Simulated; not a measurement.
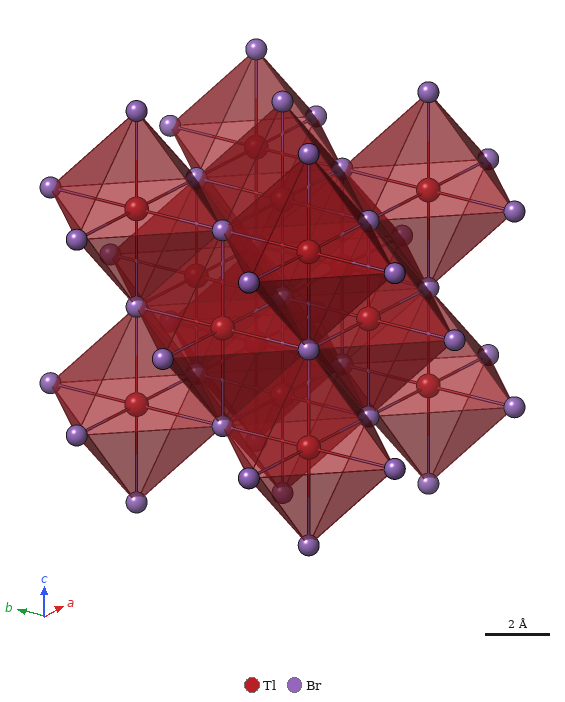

The structure (polyhedral view of the cell 4 times as large as that of the calculation, set on its symmetry axes, seen at an oblique angle; polyhedra are completed across the faces of the cell). An atom can appear more than once, as a periodic image.

## Phonon calculation, with input and output: TlBr (part 1 of 2)

System: TlBr (Fm-3m, 2 atoms in the cell).
Method: DFT, PBEsol, plane waves, PAW, no spin polarisation.

The structure derives from a Materials Project entry. It belongs to a series of runs on one base structure; here: displacement of 0.06 Å, PAW files.

### What the program printed
```
Engine: dft, x86_64-unknown-linux-gnu
Pseudopotentials: kind: paw
Pseudopotential: Tl, paw, valence charge 13, recommended cutoff 420 eV (normal), Tl.paw
Pseudopotential: Br, paw, valence charge 7, recommended cutoff 420 eV (normal), Br.paw
Functional definition: PBEsol
  exchange = pbesol_x
  correlation = pbesol_c
Crystal: 4 atoms, lattice volume = 141.143 Å³
Basis set: ecut = 420 eV, 2773 PW (Γ), FFT grids on a1, a2, −a1+a2+a3, exchange–correlation on 64×64×90 points (8 copies of the dense FFT grid, shifted against one another)
Bands: 24, of which v1, the nominal top of the filled ones, is band 20 counted from 1 (19 counted from 0)
Symmetry: 32 space group operations
k-points: 20 of 108
Non-local potential: Tl, projectors of the file, l = 0: 2, l = 1: 2, l = 2: 2, l = 3: 1
Non-local potential: Br, projectors of the file, l = 0: 2, l = 1: 2, l = 2: 2
PAW form: soft (Blöchl's): semilocal exchange-correlation on the pseudo side does not see the compensation charge
PAW frozen core: Tl, regenerated for the run's functional, and the local potential with it (the file was generated under x = pbe(κ = 0.804, μ = 0.2195149727645171), c = pbe(β = 0.06672455060314922))
PAW frozen core: Br, regenerated for the run's functional, and the local potential with it (the file was generated under x = pbe(κ = 0.804, μ = 0.2195149727645171), c = pbe(β = 0.06672455060314922))
PAW one-centre angular grid: Tl, 590 points (default); XC on 64 Gauss nodes
PAW one-centre angular grid: Br, 110 points (default); XC on 64 Gauss nodes
Initial density: handed on by an earlier stage of this run
Initial wavefunctions: those handed on with the density
Functional: x = pbesol(κ = 0.804, μ = 0.12345679012345678), c = pbesol(β = 0.046)
SCF iter   1: F=—  HF=-28067.400240 eV  |F-HF|=—  |Δ(HF+E_count)|=         —  Δρ=2.51e-7  dr2=1.48e-10  ethr=2.50e-11  ⟨swp⟩=3.0  Hψ=1597  notcnv=0
preconditioner: auto → Resta (q_TF=auto, 2.211 Å⁻¹)  ε∞=3.9  [insulator: Δε(μ)=1.835 eV  Ē_g=11.519 eV  n_scr=28 (ndim 8)  ℏωp=19.8 eV  f_vac=0.045  ε∞_Penn≈3.9]
SCF iter   2: F=-28067.400240 eV  HF=-28067.400240 eV  |F-HF|=7.28e-12  |Δ(HF+E_count)|=  2.55e-11  Δρ=9.45e-8  dr2=2.06e-11  ethr=1.00e-12  ⟨swp⟩=3.8  Hψ=1404  notcnv=0
SCF 1 converged in 2 iterations: F = -28067.400240 eV  dr2 = 2.06e-11
  greatest PAW one-centre occupation: 0.967 electrons in one spin orbital (limit 2), on the Tl atom at site 2 (counted from 0), in its partial waves of l = 2
Crystal: 2 atoms, lattice volume = 70.571 Å³
Basis set: ecut = 420 eV, 1411 PW (Γ), exchange–correlation on 64×64×64 points (8 copies of the dense FFT grid, shifted against one another)
Bands: 14, of which v1, the nominal top of the filled ones, is band 10 counted from 1 (9 counted from 0)
Symmetry: 48 space group operations
k-points: 30 of 216 (irreducible under 8 space group operations, time reversal used)
Initial density: read from a saved state, or passed on in memory by an earlier SCF of this step, an earlier step, the calling program or the single point that the run made first
Initial wavefunctions: pseudopotential atomic-orbital guess
iter 1 solved again at ethr=1.48e-6 eV; its pass at ethr=3.10e-3 eV (dr2=2.96e-4 eV) is discarded
SCF iter   1: F=—  HF=-14033.700124 eV  |F-HF|=—  |Δ(HF+E_count)|=         —  Δρ=1.58e-6  dr2=5.98e-10  ethr=1.48e-6  ⟨swp⟩=3.1  Hψ=3215  notcnv=0  defer=52
eigensolver tolerance schedule: the retry pair's looser diagonalisation over-reported the residual by 493959.69 of it (diagonalisation noise at an unbounded share of the residual, at the tolerance the schedule requests for it); recorded, not acted on — ethr = c·dr2/N_el stays at c = 1.0e-1
preconditioner: auto → none  [insulator: Δε(μ)=1.835 eV  Ē_g=12.706 eV  n_scr=14 (ndim 8)  ℏωp=19.8 eV  f_vac=0.046  ε∞_Penn≈3.4]
SCF iter   2: F=—  HF=-14033.700120 eV  |F-HF|=—  |Δ(HF+E_count)|=   3.51e-6  Δρ=9.60e-7  dr2=3.22e-10  ethr=2.99e-12  ⟨swp⟩=4.5  Hψ=1344  notcnv=0  defer=42
SCF iter   3: F=-14033.700120 eV  HF=-14033.700120 eV  |F-HF|=3.27e-11  |Δ(HF+E_count)|=  6.91e-11  Δρ=5.75e-7  dr2=9.20e-11  ethr=1.00e-12  ⟨swp⟩=4.3  Hψ=1901  notcnv=0
SCF 2 converged in 3 iterations: F = -14033.700120 eV  dr2 = 9.20e-11
  greatest PAW one-centre occupation: 0.967 electrons in one spin orbital (limit 2), on the Tl atom at site 0 (counted from 0), in its partial waves of l = 2
NSCF: frozen V_eff on 2 k-points
DFPT response loops at Γ: preconditioner auto → none (the input reference at scf.mixing.eps_inf says where Resta's filter doesn't serve); β = 0.50; Broyden in place of MSR1
── the response to a field inside a basis, on 8×8×8 k-points: an SCF that follows is theirs, and a resumed run solves both again ──
Bands: 11, of which v1, the nominal top of the filled ones, is band 10 counted from 1 (9 counted from 0)
k-points: 60 of 512 (irreducible under 12 space group operations)
Initial wavefunctions: pseudopotential atomic-orbital guess (no wavefunctions were taken with the density)
Eigensolver: Dense (60 Hₖ)
SCF iter   1: F=—  HF=-14033.698819 eV  |F-HF|=—  |Δ(HF+E_count)|=         —  Δρ=4.25e-5  dr2=2.98e-7  ethr=1.00e-1
preconditioner: auto → none  [insulator: Δε(μ)=2.069 eV  Ē_g=10.850 eV  n_scr=14 (ndim 8)  ℏωp=19.8 eV  f_vac=0.046  ε∞_Penn≈4.3]
SCF iter   2: F=-14033.698821 eV  HF=-14033.698820 eV  |F-HF|=4.08e-7  |Δ(HF+E_count)|=   1.12e-6  Δρ=2.10e-5  dr2=6.88e-8  ethr=1.49e-9
SCF 1 converged in 2 iterations: F = -14033.698821 eV  dr2 = 6.88e-8
DFPT response loops at Γ: mixed as the last ones told, above
Symmetry: 2 space group operations
k-points: 34 of 108 (time reversal used)
iter 1 solved again at ethr=9.49e-6 eV; its pass at ethr=3.10e-3 eV (dr2=3.80e-3 eV) is discarded
SCF iter   1: F=—  HF=-28067.399751 eV  |F-HF|=—  |Δ(HF+E_count)|=         —  Δρ=1.27e-3  dr2=4.20e-3  ethr=9.49e-6  ⟨swp⟩=2.6  Hψ=5089  notcnv=0  defer=68
preconditioner: auto → Resta (q_TF=auto, 2.211 Å⁻¹)  ε∞=3.9  [insulator: Δε(μ)=1.836 eV  Ē_g=11.518 eV  n_scr=28 (ndim 8)  ℏωp=19.8 eV  f_vac=0.045  ε∞_Penn≈3.9]
SCF iter   2: F=—  HF=-28067.398680 eV  |F-HF|=—  |Δ(HF+E_count)|=   1.07e-3  Δρ=4.63e-4  dr2=3.55e-4  ethr=9.49e-6  ⟨swp⟩=2.5  Hψ=1443  notcnv=0  defer=68
SCF iter   3: F=—  HF=-28067.398600 eV  |F-HF|=—  |Δ(HF+E_count)|=   7.94e-5  Δρ=1.15e-4  dr2=7.59e-6  ethr=8.87e-7  ⟨swp⟩=2.0  Hψ=1400  notcnv=0  defer=18
SCF iter   4: F=—  HF=-28067.398601 eV  |F-HF|=—  |Δ(HF+E_count)|=   1.11e-6  Δρ=1.40e-5  dr2=2.54e-7  ethr=1.90e-8  ⟨swp⟩=2.0  Hψ=1370  notcnv=0  defer=3
SCF iter   5: F=—  HF=-28067.398603 eV  |F-HF|=—  |Δ(HF+E_count)|=   1.98e-6  Δρ=4.13e-6  dr2=2.65e-8  ethr=6.35e-10  ⟨swp⟩=2.2  Hψ=1480  notcnv=0  defer=2
SCF iter   6: F=—  HF=-28067.398603 eV  |F-HF|=—  |Δ(HF+E_count)|=   6.19e-8  Δρ=7.93e-7  dr2=2.59e-9  ethr=6.62e-11  ⟨swp⟩=2.6  Hψ=1497  notcnv=0  defer=2
SCF iter   7: F=—  HF=-28067.398603 eV  |F-HF|=—  |Δ(HF+E_count)|=   2.88e-9  Δρ=2.50e-7  dr2=1.15e-10  ethr=6.48e-12  ⟨swp⟩=2.6  Hψ=1428  notcnv=0  defer=2
SCF iter   8: F=-28067.398603 eV  HF=-28067.398603 eV  |F-HF|=3.64e-12  |Δ(HF+E_count)|=  1.16e-10  Δρ=7.44e-8  dr2=1.04e-11  ethr=1.00e-12  ⟨swp⟩=4.8  Hψ=3039  notcnv=0
SCF 2 converged in 8 iterations: F = -28067.398603 eV  dr2 = 1.04e-11
iter 1 solved again at ethr=4.92e-6 eV; its pass at ethr=3.10e-3 eV (dr2=1.97e-3 eV) is discarded
SCF iter   1: F=—  HF=-28067.399390 eV  |F-HF|=—  |Δ(HF+E_count)|=         —  Δρ=8.86e-4  dr2=1.85e-3  ethr=4.92e-6  ⟨swp⟩=2.4  Hψ=5342  notcnv=0  defer=68
preconditioner: auto → Resta (q_TF=auto, 2.211 Å⁻¹)  ε∞=3.9  [insulator: Δε(μ)=1.836 eV  Ē_g=11.517 eV  n_scr=28 (ndim 8)  ℏωp=19.8 eV  f_vac=0.045  ε∞_Penn≈3.9]
SCF iter   2: F=—  HF=-28067.399014 eV  |F-HF|=—  |Δ(HF+E_count)|=   3.77e-4  Δρ=3.76e-4  dr2=2.04e-4  ethr=4.63e-6  ⟨swp⟩=2.4  Hψ=1242  notcnv=0  defer=68
SCF iter   3: F=—  HF=-28067.399023 eV  |F-HF|=—  |Δ(HF+E_count)|=   9.17e-6  Δρ=1.06e-4  dr2=1.17e-5  ethr=5.10e-7  ⟨swp⟩=2.6  Hψ=1440  notcnv=0  defer=57
SCF iter   4: F=—  HF=-28067.399037 eV  |F-HF|=—  |Δ(HF+E_count)|=   1.44e-5  Δρ=2.13e-5  dr2=9.81e-7  ethr=2.93e-8  ⟨swp⟩=2.9  Hψ=1533  notcnv=0  defer=16
SCF iter   5: F=—  HF=-28067.399034 eV  |F-HF|=—  |Δ(HF+E_count)|=   3.51e-6  Δρ=5.88e-6  dr2=7.81e-8  ethr=2.45e-9  ⟨swp⟩=2.1  Hψ=1421  notcnv=0  defer=6
SCF iter   6: F=—  HF=-28067.399034 eV  |F-HF|=—  |Δ(HF+E_count)|=   4.35e-8  Δρ=1.64e-6  dr2=6.06e-9  ethr=1.95e-10  ⟨swp⟩=2.1  Hψ=1385  notcnv=0  defer=6
SCF iter   7: F=—  HF=-28067.399034 eV  |F-HF|=—  |Δ(HF+E_count)|=   4.85e-9  Δρ=5.00e-7  dr2=5.86e-10  ethr=1.51e-11  ⟨swp⟩=2.0  Hψ=1428  notcnv=0  defer=6
SCF iter   8: F=-28067.399034 eV  HF=-28067.399034 eV  |F-HF|=1.46e-11  |Δ(HF+E_count)|=  9.82e-11  Δρ=9.32e-8  dr2=1.93e-11  ethr=1.00e-12  ⟨swp⟩=5.2  Hψ=3500  notcnv=0
SCF 3 converged in 8 iterations: F = -28067.399034 eV  dr2 = 1.93e-11
Basis set: ecut = 420 eV, 2791 PW (Γ), FFT grids on a1, a2, −a2+a3, exchange–correlation on 64×64×108 points (8 copies of the dense FFT grid, shifted against one another)
Symmetry: 24 space group operations
k-points: 16 of 108
SCF iter   1: F=—  HF=-28067.400240 eV  |F-HF|=—  |Δ(HF+E_count)|=         —  Δρ=2.52e-7  dr2=1.72e-10  ethr=2.50e-11  ⟨swp⟩=3.0  Hψ=1278  notcnv=0
preconditioner: auto → Resta (q_TF=auto, 2.211 Å⁻¹)  ε∞=4.0  [insulator: Δε(μ)=1.835 eV  Ē_g=11.431 eV  n_scr=28 (ndim 8)  ℏωp=19.8 eV  f_vac=0.046  ε∞_Penn≈4.0]
SCF iter   2: F=-28067.400240 eV  HF=-28067.400240 eV  |F-HF|=3.27e-11  |Δ(HF+E_count)|=  5.09e-11  Δρ=1.01e-7  dr2=2.35e-11  ethr=1.00e-12  ⟨swp⟩=3.4  Hψ=1099  notcnv=0
SCF 4 converged in 2 iterations: F = -28067.400240 eV  dr2 = 2.35e-11
iter 1 solved again at ethr=6.93e-6 eV; its pass at ethr=3.10e-3 eV (dr2=2.77e-3 eV) is discarded
SCF iter   1: F=—  HF=-28067.399075 eV  |F-HF|=—  |Δ(HF+E_count)|=         —  Δρ=1.28e-3  dr2=3.23e-3  ethr=6.93e-6  ⟨swp⟩=2.8  Hψ=5087  notcnv=0  defer=63
preconditioner: auto → Resta (q_TF=auto, 2.211 Å⁻¹)  ε∞=4.0  [insulator: Δε(μ)=1.836 eV  Ē_g=11.432 eV  n_scr=28 (ndim 8)  ℏωp=19.8 eV  f_vac=0.046  ε∞_Penn≈4.0]
SCF iter   2: F=—  HF=-28067.398195 eV  |F-HF|=—  |Δ(HF+E_count)|=   8.80e-4  Δρ=4.88e-4  dr2=3.19e-4  ethr=6.93e-6  ⟨swp⟩=2.2  Hψ=1473  notcnv=0  defer=68
SCF iter   3: F=—  HF=-28067.398118 eV  |F-HF|=—  |Δ(HF+E_count)|=   7.76e-5  Δρ=1.23e-4  dr2=1.29e-5  ethr=7.97e-7  ⟨swp⟩=2.0  Hψ=1419  notcnv=0  defer=9
SCF iter   4: F=—  HF=-28067.398130 eV  |F-HF|=—  |Δ(HF+E_count)|=   1.23e-5  Δρ=1.78e-5  dr2=1.19e-6  ethr=3.21e-8  ⟨swp⟩=2.8  Hψ=1539  notcnv=0  defer=1
SCF iter   5: F=—  HF=-28067.398130 eV  |F-HF|=—  |Δ(HF+E_count)|=   4.81e-7  Δρ=7.69e-6  dr2=1.28e-7  ethr=2.97e-9  ⟨swp⟩=2.0  Hψ=1097  notcnv=0  defer=1
SCF iter   6: F=—  HF=-28067.398130 eV  |F-HF|=—  |Δ(HF+E_count)|=   1.74e-7  Δρ=1.53e-6  dr2=5.50e-9  ethr=3.21e-10  ⟨swp⟩=2.1  Hψ=1496  notcnv=0  defer=1
SCF iter   7: F=—  HF=-28067.398130 eV  |F-HF|=—  |Δ(HF+E_count)|=   8.35e-9  Δρ=5.24e-7  dr2=8.15e-10  ethr=1.38e-11  ⟨swp⟩=2.0  Hψ=1420  notcnv=0  defer=1
SCF iter   8: F=-28067.398130 eV  HF=-28067.398130 eV  |F-HF|=7.64e-11  |Δ(HF+E_count)|=  4.40e-10  Δρ=1.79e-7  dr2=8.00e-11  ethr=1.00e-12  ⟨swp⟩=3.7  Hψ=3906  notcnv=0
SCF 5 converged in 8 iterations: F = -28067.398130 eV  dr2 = 8.00e-11
iter 1 solved again at ethr=2.37e-6 eV; its pass at ethr=3.10e-3 eV (dr2=9.49e-4 eV) is discarded
SCF iter   1: F=—  HF=-28067.397845 eV  |F-HF|=—  |Δ(HF+E_count)|=         —  Δρ=7.40e-4  dr2=8.61e-4  ethr=2.37e-6  ⟨swp⟩=2.9  Hψ=5545  notcnv=0  defer=67
preconditioner: auto → Resta (q_TF=auto, 2.211 Å⁻¹)  ε∞=4.0  [insulator: Δε(μ)=1.835 eV  Ē_g=11.429 eV  n_scr=28 (ndim 8)  ℏωp=19.8 eV  f_vac=0.046  ε∞_Penn≈4.0]
SCF iter   2: F=—  HF=-28067.397681 eV  |F-HF|=—  |Δ(HF+E_count)|=   1.64e-4  Δρ=3.59e-4  dr2=1.68e-4  ethr=2.15e-6  ⟨swp⟩=2.1  Hψ=1033  notcnv=0  defer=57
SCF iter   3: F=—  HF=-28067.397679 eV  |F-HF|=—  |Δ(HF+E_count)|=   2.24e-6  Δρ=7.08e-5  dr2=8.85e-6  ethr=4.21e-7  ⟨swp⟩=2.2  Hψ=1267  notcnv=0  defer=38
SCF iter   4: F=—  HF=-28067.397691 eV  |F-HF|=—  |Δ(HF+E_count)|=   1.16e-5  Δρ=1.11e-5  dr2=2.75e-7  ethr=2.21e-8  ⟨swp⟩=2.4  Hψ=1235  notcnv=0  defer=12
SCF iter   5: F=—  HF=-28067.397687 eV  |F-HF|=—  |Δ(HF+E_count)|=   3.20e-6  Δρ=4.06e-6  dr2=4.48e-8  ethr=6.87e-10  ⟨swp⟩=2.1  Hψ=1410  notcnv=0  defer=1
SCF iter   6: F=—  HF=-28067.397687 eV  |F-HF|=—  |Δ(HF+E_count)|=   1.03e-8  Δρ=1.20e-6  dr2=2.83e-9  ethr=1.12e-10  ⟨swp⟩=2.4  Hψ=1420  notcnv=0  defer=1
SCF iter   7: F=—  HF=-28067.397687 eV  |F-HF|=—  |Δ(HF+E_count)|=   4.62e-9  Δρ=3.03e-7  dr2=2.15e-10  ethr=7.07e-12  ⟨swp⟩=2.1  Hψ=1354  notcnv=0  defer=1
SCF iter   8: F=-28067.397687 eV  HF=-28067.397687 eV  |F-HF|=1.46e-11  |Δ(HF+E_count)|=  1.31e-10  Δρ=7.78e-8  dr2=1.09e-11  ethr=1.00e-12  ⟨swp⟩=5.0  Hψ=3103  notcnv=0
SCF 6 converged in 8 iterations: F = -28067.397687 eV  dr2 = 1.09e-11
the harmonic batch is solved at displacements of 0.03 Å and a dr2 threshold of 1.0e-9 eV too, to whose constants those of the typed 0.06 Å and 1.0e-9 eV are held (scf.occupations.method, Limitations)
SCF iter   1: F=—  HF=-28067.400240 eV  |F-HF|=—  |Δ(HF+E_count)|=         —  Δρ=2.52e-7  dr2=1.72e-10  ethr=2.50e-11  ⟨swp⟩=3.0  Hψ=1278  notcnv=0
SCF iter   2: F=-28067.400240 eV  HF=-28067.400240 eV  |F-HF|=3.27e-11  |Δ(HF+E_count)|=  5.09e-11  Δρ=1.01e-7  dr2=2.35e-11  ethr=1.00e-12  ⟨swp⟩=3.4  Hψ=1099  notcnv=0
SCF 7 converged in 2 iterations: F = -28067.400240 eV  dr2 = 2.35e-11
iter 1 solved again at ethr=1.92e-6 eV; its pass at ethr=3.10e-3 eV (dr2=7.68e-4 eV) is discarded
```

Run time: the PBEsol phonon run behind this took 43 s (wall time) on one thread of AMD EPYC 9R45 (Zen 5), with a peak memory of 0.61 GiB. The command was `dft run input.yaml --threads 1 --pin off --max-ram 3072MiB --backend cpu --events-out ev --progress --plain --runs-dir out`. The host was shared, and the program was a development build.
